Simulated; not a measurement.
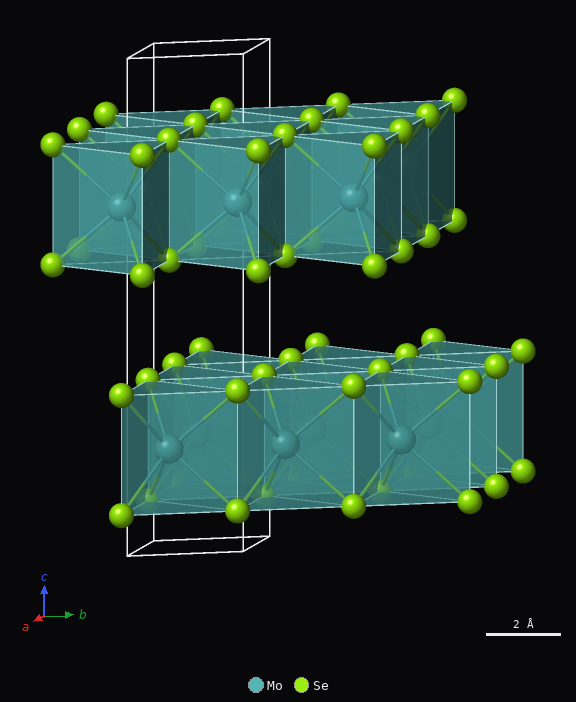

Figure 1. The structure (polyhedral view of the cell of the calculation, repeated 3 × 3 × 1, seen slightly off an axis; polyhedra are completed across the faces of the cell). An atom can appear more than once, as a periodic image.

Single-point calculation, with input and output: MoSe₂

- system: MoSe₂ (6 atoms in the cell)
- method: DFT, r2SCAN, plane waves, PAW, spin-polarised

The structure derives from an entry of the Crystallography Open Database. The run did not end well.

### Input
```yaml
crystal:
  lattice:
    - [3.321445417643, 0.0, 0.0]
    - [-1.660722708822, 2.876456108963, 0.0]
    - [0.0, 0.0, 13.6998754178]
  atoms:
    - { symbol: Mo, position: [0.3333333333333, 0.6666666666667, 0.25], spin: 2.0 }
    - { symbol: Mo, position: [0.6666666666667, 0.3333333333333, 0.75], spin: 2.0 }
    - { symbol: Se, position: [0.3333333333333, 0.6666666666667, 0.6292975942] }
    - { symbol: Se, position: [0.6666666666667, 0.3333333333333, 0.1292975942] }
    - { symbol: Se, position: [0.3333333333333, 0.6666666666667, 0.8707024058] }
    - { symbol: Se, position: [0.6666666666667, 0.3333333333333, 0.3707024058] }
basis:
  ecutwfc: 500
  ecutrho_ratio: 4
kpoints:
  mp_grid: { grid: [8, 8, 2] }
hamiltonian:
  xc: r2scan
scf:
  occupations: { method: gaussian, width: 0.05 }
  max_iter: 1
output:
  forces: true
  stress: true
magnetization:
  spin_polarized: true
```

Launch command:
```bash
dft run input.yaml --threads 4 --pin off --max-ram 7168MiB --backend cpu --events-out ev --progress --plain --runs-dir out
```

### Log
```
Engine: dft, aarch64-unknown-linux-gnu
Pseudopotentials: kind: paw
Pseudopotential: Mo, paw, valence charge 14, recommended cutoff 500 eV (meta_gga), Mo.paw
Pseudopotential: Se, paw, valence charge 16, recommended cutoff 500 eV (meta_gga), Se.paw
Functional definition: r2SCAN
  parameter k0 = 0.174
  parameter k1 = 0.065
  parameter a1 = 4.9479
  exchange = r2scan_x(k0 = k0, k1 = k1, a1 = a1)
  correlation = r2scan_c
Crystal: 6 atoms, lattice volume = 130.888 Å³
Basis set: ecut = 500 eV, 3289 PW (Γ), exchange–correlation on 100×100×400 points (64 copies of the dense FFT grid, shifted against one another)
Bands: 58, of which v1, the nominal top of the filled ones, is band 46 counted from 1 (45 counted from 0)
Symmetry: 24 space group operations
Space group: P63/mmc (ITA 194), of the structure as read, at distance tolerance 5.1e-5 Å
Magnetic group: BNS 194.263 (UNI 1493), of the structure as read, at distance tolerance 5.1e-5 Å
k-points: 20 of 128
Non-local potential: Mo, projectors of the file, l = 0: 3, l = 1: 2, l = 2: 2, l = 3: 1
Non-local potential: Se, projectors of the file, l = 0: 2, l = 1: 2, l = 2: 3, l = 3: 1
PAW form: soft (Blöchl's): semilocal exchange-correlation on the pseudo side does not see the compensation charge
PAW frozen core: Mo, regenerated for the run's functional (the file was generated under x = pbe(κ = 0.804, μ = 0.2195149727645171), c = pbe(β = 0.06672455060314922))
PAW frozen core: Se, regenerated for the run's functional (the file was generated under x = pbe(κ = 0.804, μ = 0.2195149727645171), c = pbe(β = 0.06672455060314922))
PAW one-centre angular grid: Mo, 590 points (default); XC on 160 Gauss nodes
PAW one-centre angular grid: Se, 590 points (default); XC on 160 Gauss nodes
Initial density: superposition of atomic densities (chi_scale 0.1, normalization cell)
Starting moments: Σ|m| = 4 μB on 2 of 6 sites
Initial wavefunctions: pseudopotential atomic-orbital guess
Functional: x = r2scan, c = r2scan; τ floored in thin density (d = 2e-4 eV/Å³)
SCF iter   1: F=—  HF=-31852.984959 eV  |F-HF|=—  |Δ(HF+E_count)|=         —  Δρ=5.19e-2 (↑5.19e-2 ↓2.68e-2)  dr2=7.91e0  dr2_τ=2.10e-1  dr2_m=7.78e-1  M=0.317 μB ∫|m|=2.422 μB  β_m=0.33  ethr=3.10e-3  ⟨swp⟩=2.5  Hψ=12091  notcnv=0
Mixer restart at iter 1: flushing history
preconditioner: auto → Kerker (q_TF=auto, 2.573 Å⁻¹)  [metal: Δε(μ)=0.005 eV  Ē_g=10.291 eV  σ=0.050 eV  W_gap=0.06  n_scr=40 (ndim 8)  ℏωp=19.5 eV  f_vac=0.093  D(μ)=4.21/eV (n_scr^D=40)]
spin=Collinear: Kerker preconditioning applied to the charge; magnetization (m = ρ↑ − ρ↓) channel mixes plain (no charge-response kernel on spin).
Error: did not converge after 1 iterations: dr2 = 7.91e0 (threshold 1.00e-7), under the density mixer `broyden`, which `scf.mixing.algorithm: auto` chose by the deck's other keys (type `scf.mixing.algorithm: broyden` to keep it); raise `scf.max_iter`, which need not help a stalled SCF, or adjust the mixing (`scf.mixing`) or, under a smearing, its width (`scf.occupations.width`, in either direction: another width is another result); this SCF holds its density and magnetisation to the symmetry operations that it keeps, and cannot end on a state that breaks one of them: if the state sought breaks one, re-run with `crystal.symmetry.detect: false`, without `crystal.symmetry.time_reversal: true`, on a non-collinear deck whose state breaks time reversal, with `crystal.symmetry.time_reversal: false` beside it (there exact exchange or a DFT+U term alone can polarise the run; a magnetic state wants starting moments), where the deck allows it (that run may end on another state, and need not converge either); the iterations of this SCF solved its open shells (`scf.mixing.spin_hold`): under `scf.lower_state_search: off` none does, but the run then seeks no lower state either and can end higher; this run sums exchange and correlation on more points than the dense box has (`basis.xc_grid`), where a deck that converges on the dense box may not converge: try another level (where the key is left out runs that use forces, runs that use the stress, dielectric runs by a finite field, finite-displacement phonons, runs of phonons.displacement_patterns under a GGA or a meta-GGA, phonons by method: dfpt, dielectric runs by the response, runs on support functions, runs on PAW files under a meta-GGA or a hybrid on one, runs at kind: all_electron or under a hybrid on a GGA, runs under a text's formulas of a gradient, and runs on PAW files that evaluate rPW86 or Becke's exchange or LYP's correlation can take a finer level, which can go by the root key accuracy; a number is taken as typed), or, where it is served, `1`, the dense box, on which forces and the stress change with where the atoms sit on the grid; a lower level also moves a field's Born charges, by the response (dielectric, § Limitations, in the input reference) or by a finite field; under a meta-GGA, try another mixer (`scf.mixing.algorithm: anderson`); mind that the stability of the state on which such a run converges can go unchecked at the default of `scf.lower_state_search`; see `basis.xc_grid`, Limitations
```

### Outcome

```json
{"quantity": "outcome", "value": "not converged"}
{"quantity": "space group (tolerance 0.01 Å)", "value": "P6₃/mmc (194)"}
{"quantity": "hardware", "value": "4 threads of Arm Neoverse V2, 24 GiB of memory available, shared host"}
{"quantity": "wall time", "value": "2.3 s (CPU time 8.5 s)"}
{"quantity": "peak memory", "value": "0.83 GiB"}
```

### What went wrong

A setting was made wrong on purpose: too few SCF iterations. The cap is below what the field needs. The run did not converge: “did not converge after 1 iterations: dr2 = 7.91e0 (threshold 1.00e-7), under the density mixer `broyden`, which `scf.mixing.algorithm: auto` chose by the deck's other keys (type `scf.mixing.algorithm: broyden` to keep it) …” Its last values are not results.
